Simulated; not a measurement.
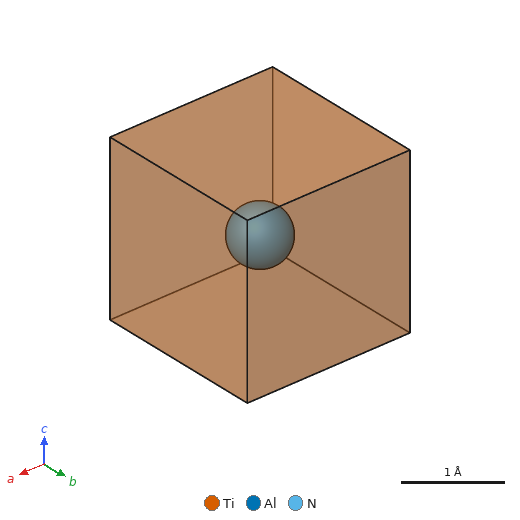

The polyhedron is the computed Voronoi (Dirichlet) cell of the central atom: each face lies in the plane that bisects the line to a neighbour. Central atom: N (1b) in Ti3AlN; faces take the colour of the neighbour behind them. Source: the end point of a relaxation with DFT PBE, scalar-relativistic, plane waves, PAW.

Ti3AlN, space group Pm-3m (No. 221), a = 4.127 Å, b = 4.127 Å, c = 4.127 Å, α = 90.00°, β = 90.00°, γ = 90.00°

```tsv
site	Wyckoff	x	y	z
Ti	3c	0.5000	0.0000	0.5000
Al	1a	0.0000	0.0000	0.0000
N	1b	0.5000	0.5000	0.5000
```

Which neighbours share a face with the central atom?

6 Ti (100 % of the solid angle).

Give the Voronoi index ⟨n3,n4,n5,n6,…⟩ (numbers of faces with 3, 4, 5, 6 … edges).

6 faces, index ⟨0,6,0,0⟩: a cube.

What is the volume of this Voronoi cell?

8.8 Å³, against a mean of 14.1 Å³ per atom in this structure.

A run of the PBE cell relaxation behind this (5 atoms in its input) took 34 s of wall time on one thread of Intel Xeon Platinum 8259CL (Skylake/Cascade Lake). The host was shared with other jobs. The program was a development build.
